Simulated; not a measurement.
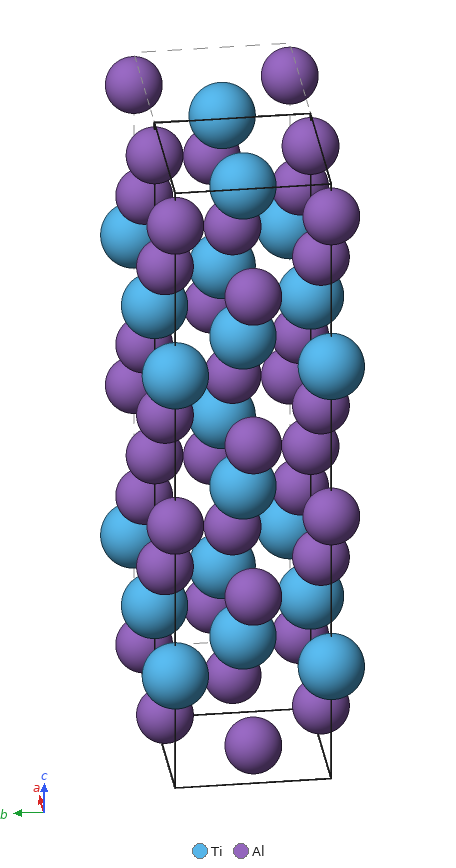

We look at a spheres-only model of the crystal from a general direction. 2×1×1 cells are drawn; the solid outline is the conventional unit cell. Cell: a = 3.883 Å, b = 3.883 Å, c = 16.444 Å, α = 90.00°, β = 90.00°, γ = 90.00°.

Characterise what is shown.

- The stoichiometry is Ti₃Al₅.
- It belongs to space group P4mm (No. 99) and has a primitive tetragonal lattice.
- Cell content 6 Ti, 10 Al; Z = 2.

The initial geometry was a structure listed in the Materials Project. The crystal was then opened or pressed together across a cut. An electronic-structure calculation with the program was run on it.

At this level of theory the run's own cell isn't at rest (forces up to 0.7 eV/Å), so its distances can differ from those at equilibrium, the more so the softer the solid.

Cost: the PBEsol single point behind this (16 atoms in its input) took 25 s of wall time on 2 threads of Arm Neoverse V2, with a peak memory of 0.81 GiB. The host was shared with other jobs. The program was a development build.
